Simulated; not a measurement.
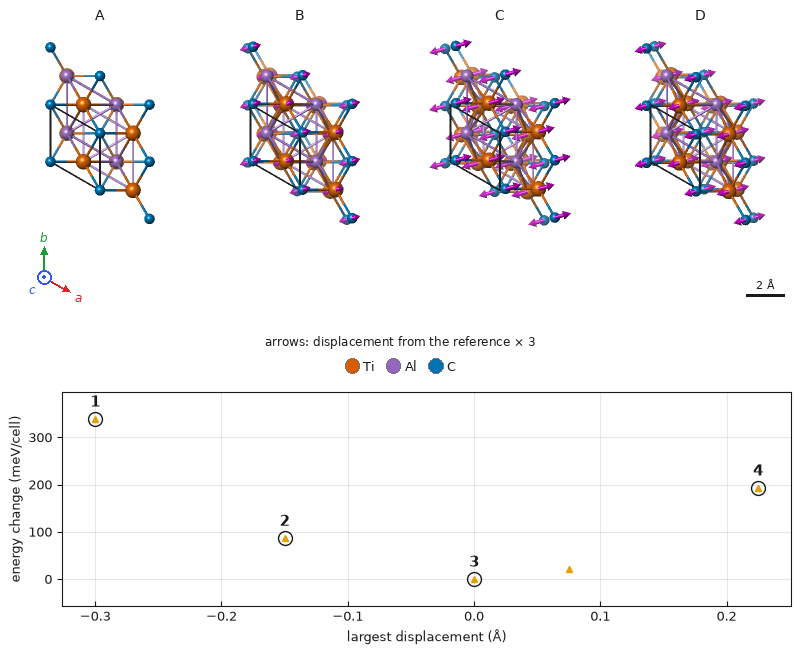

A scan of a crystal of Ti2AlC (P6_3/mmc): a normal mode at the zone centre (one arbitrary combination within a set of 2 degenerate modes) is frozen in with the cell fixed, the amplitude being the largest displacement of an atom. The frames are shuffled; the numbered points of the plot belong to them. Style: ball-and-stick. Shown: the cell of the calculation, repeated 2 × 2 × 1 with one cell outlined, along the c axis. Purple arrows: displacements from the reference.

These are results of an electronic-structure code, DFT r2SCAN, scalar-relativistic, plane waves, PAW, not measurements. Set-up: plane-wave cutoff 500 eV; k-point mesh 12 × 12 × 4; occupations gaussian; smearing width 0.15 eV; no spin polarisation. Energies (free energies at the smearing named) are counted from the relaxed crystal.

### Match the frames to the points.

Point 1 is frame C (the amplitude −0.30 Å, 339 meV/cell); 2 is frame B (the amplitude −0.15 Å, 87 meV/cell); 3 is frame A (the amplitude 0.00 Å, 0 meV/cell); 4 is frame D (the amplitude 0.225 Å, 193 meV/cell). The harmonic wavenumber of the mode is 99 cm⁻¹, a stable vibration. The lowest computed point lies at the amplitude 0.00 Å (0 meV/cell).

Wall-clock times, where recorded: r2SCAN single point (5 runs, 8 atoms), 18 s to 1.7 min each; r2SCAN phonon run, 6.6 min. They ran on 2 threads of AMD EPYC 7R43 (Zen 3). Each time covers all that its run computed. The hosts were shared, so the times are rough. The program was a development build.
